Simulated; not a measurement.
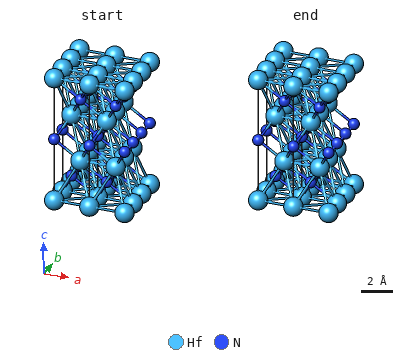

The structure of crystalline HfN (set up in R-3m) before (left) and after (right) a relaxation, at one scale.

A ball-and-stick model of the conventional cell (3 times the calculation's cell), repeated 2 × 3 × 1 with one cell outlined, seen slightly off an axis. Lengths and directions refer to the drawn axes.

Case: film's bulk on the substrate's plane, third vector and atoms relaxed.

Level of theory: DFT r2SCAN, scalar-relativistic, plane waves, PAW.

Input file:
```yaml
crystal:
  lattice:
    - [3.060358149, 0.0, 0.0]
    - [-1.5301790745, 2.6503479017, 0.0]
    - [1.5301790745, 0.8834493006, 2.756382839]
  atoms:
    - { symbol: Hf, position: [0.0, 0.0, 0.0] }
    - { symbol: "N", position: [0.0, 0.5, 0.5] }
basis:
  ecutwfc: 500
kpoints:
  mp_grid: { grid: [12, 12, 12] }
hamiltonian:
  xc: r2scan
scf:
  occupations: { method: gaussian, width: 0.1 }
output:
  forces: true
  stress: true
  eigenvalues: true
relax:
  adjacent_minimum: "off"
  f_tol: 0.01
  max_steps: 50
  cell: { fix: [a, b, gamma], stress_tol: 0.1 }
```

Run as
```bash
dft run input.yaml --threads 2 --pin off --max-ram 5120MiB --backend cpu --events-out ev --progress --plain --runs-dir out
```

**Describe what moved and what it gained.**

No atom moves by more than 0.005 Å relative to the cell. The volume changes by −1.5 %, with a = b unchanged at 3.060 Å, c 8.269 → 8.145 Å (−1.5 %). Near-neighbour distances that change, for instance: Hf1–Hf1 3.274 → 3.239 Å, Hf1–N2 2.241 → 2.228 Å. The space group stays R-3m (No. 166). After 2 accepted moves (3 points after the start) the energy has fallen by 4.1 meV per atom. All forces vanish by symmetry, so only the cell relaxes. The pressure goes from 11.23 to 16.14 GPa. At 1 point the geometry stayed and the basis and grid were re-selected for the new cell (energy shift of 0.1 meV per atom at most each time). The run took 28 s on 2 threads of Arm Neoverse V1 (shared host), peak memory 0.46 GiB.
